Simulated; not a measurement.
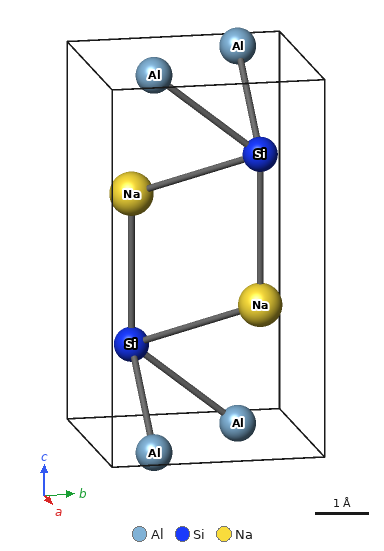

Structure drawing (ball-and-stick), viewed slightly off an axis. One simulation cell is framed, with atoms on its boundary repeated.

Here is the input:
```yaml
crystal:
  lattice:
    - [4.174431, 0.0, 0.0]
    - [0.0, 4.174431, 0.0]
    - [0.0, 0.0, 7.449366]
  atoms:
    - { symbol: Al, position: [0.75, 0.25, 0.0] }
    - { symbol: Al, position: [0.25, 0.75, 0.0] }
    - { symbol: Si, position: [0.25, 0.25, 0.223] }
    - { symbol: Si, position: [0.75, 0.75, 0.777] }
    - { symbol: Na, position: [0.25, 0.25, 0.622] }
    - { symbol: Na, position: [0.75, 0.75, 0.378] }
  symmetry: { tolerance: 0.0003 }
kpoints:
  mp_grid: { grid: [3, 3, 2], shift: [0, 0, 0] }
magnetization:
  spin_polarized: false
scf:
  occupations: { method: fermi_dirac }
hamiltonian:
  pseudopotentials: { kind: paw }
  xc: hse06
basis:
  ecutwfc: 420
  fft_grid_basis: typed
output:
  forces: true
  stress: true
  eigenvalues: true
  bader: true
  populations: true
  elf: true
  write_potential: true
  volumetric_format: npy
  dos:
    e_range: [-12, 8]
    de: 0.05
    projected: { site_lists: { Al: [Al], Na: [Na], Si: [Si] } }
    method: { smearing: { sigma: 0.1, scheme: gaussian } }
```

Results below were computed with DFT, PAW plane waves, HSE06; the settings were an energy cutoff of 420 eV, Brillouin-zone sampling on a 3×3×2 mesh, Fermi-Dirac smearing of 0.1 eV, no spin polarisation.

Question: What charge does Bader's analysis assign to each element?

Answer: Na +0.81 e; Al +1.47 e; Si -2.28 e.

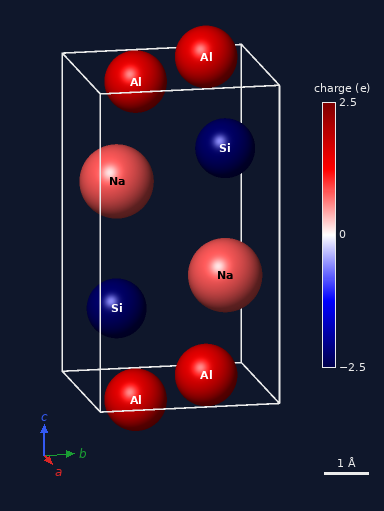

The atoms coloured by those charges.

The picture shows a structure as deposited in the Crystallography Open Database, scaled to 102.9 % of the listed volume; the geometry isn't optimised. An electronic-structure calculation with the program was run on it.

At this level of theory the cell isn't at rest (force components up to 1.6 eV/Å), so its distances can differ from those at equilibrium, the more so the softer the solid.

Run time: the run behind this (6 atoms in its input) took 30 s of wall time on 2 threads (processor not recorded). The program was a development build.
